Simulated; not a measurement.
The structure in question:

```cif
data_structure
_symmetry_space_group_name_H-M 'P 1'
_symmetry_Int_Tables_number 1
_cell_length_a 4.2200
_cell_length_b 4.2200
_cell_length_c 4.2200
_cell_angle_alpha 90.000
_cell_angle_beta 90.000
_cell_angle_gamma 90.000
_cell_volume 75.15
loop_
_atom_site_label
_atom_site_type_symbol
_atom_site_fract_x
_atom_site_fract_y
_atom_site_fract_z
_atom_site_occupancy
Si1 Si 0.00000 0.00000 0.00000 1
Nb1 Nb 0.49486 0.00903 0.48137 1
Nb2 Nb 0.49486 0.50903 0.98137 1
Nb3 Nb 0.99486 0.50903 0.48137 1
```

Characterise the structure given above.

Answer. Formula: Nb₃Si. The space group is P1: only translations remain. It is a distorted form of a primitive cubic structure, space group Pm-3m (No. 221) within 0.25 Å: Cu₃Au (L1₂) type. With Z = 1, the cell contains 3 Nb, 1 Si.

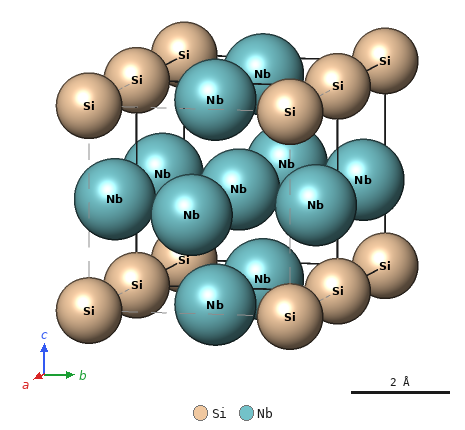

A spheres-only rendering, viewed slightly off an axis. One unit cell is drawn solid; the view covers 2×1×1 cells. Colours: niobium teal, silicon light orange.

The initial geometry was a structure as deposited in the Crystallography Open Database. The cell was then strained or its atoms displaced on purpose. A calculation with the program used it as input.

At this level of theory the cell isn't at rest (stretched, at -15 GPa), so its distances can differ from those at equilibrium, the more so the softer the solid.

Cost: the PBE single point behind this (4 atoms in its input) took 2.1 min on one thread (processor not recorded). Command: `dft run input.yaml --threads 1 --pin off --max-ram 1331MiB --backend cpu --events-out ev --progress --plain --runs-dir out`. The program was a development build.
